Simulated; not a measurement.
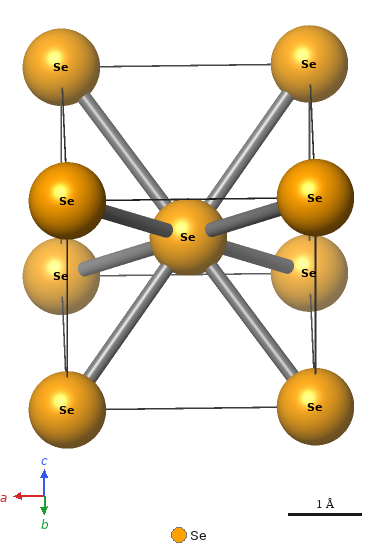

Reference structure: a symmetric starting cell of Se. Style: ball-and-stick. Shown: the conventional cell (2 times the calculation's cell), from a free direction. Lengths and directions refer to the drawn axes.

All numbers below come from an electronic-structure code, DFT PBE, scalar-relativistic, plane waves, PAW. (plane-wave cutoff 420 eV; k-point mesh 16 × 16 × 16; occupations gaussian; smearing width 0.1 eV; no spin polarisation)

Now this is done to it. The cell is strained by +2.7 % along b and −3.3 % across it (volume −3.8 %), the atoms keeping their fractional coordinates. No relaxation follows. The starting cell wasn't computed here and needn't be at equilibrium, so pressure and forces aren't due to the change alone.

Predict the response.

Answer. The pressure is 5.7 GPa (not all of it need come from the change, since the unchanged cell can be under pressure at this level too). The principal stresses (compression positive) are 3.2 GPa along b and 6.9 GPa across it. All forces vanish by symmetry. Among the bonded contacts that change: Se–Se 3.407 → 3.296 Å, Se–Se 2.950 → 2.915 Å. The space group (tolerance 0.01 Å) goes from Im-3m (No. 229) to I4/mmm (No. 139).

Drawn alike, the variant:

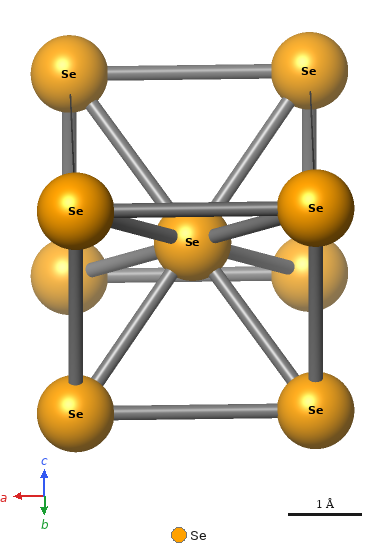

Timing: the PBE single point behind this needed 6.8 s of wall time on one thread (processor not recorded). Command: `dft run input.yaml --threads 1 --pin off --max-ram 1331MiB --backend cpu --events-out ev --progress --plain --runs-dir out`. The program was a development build.
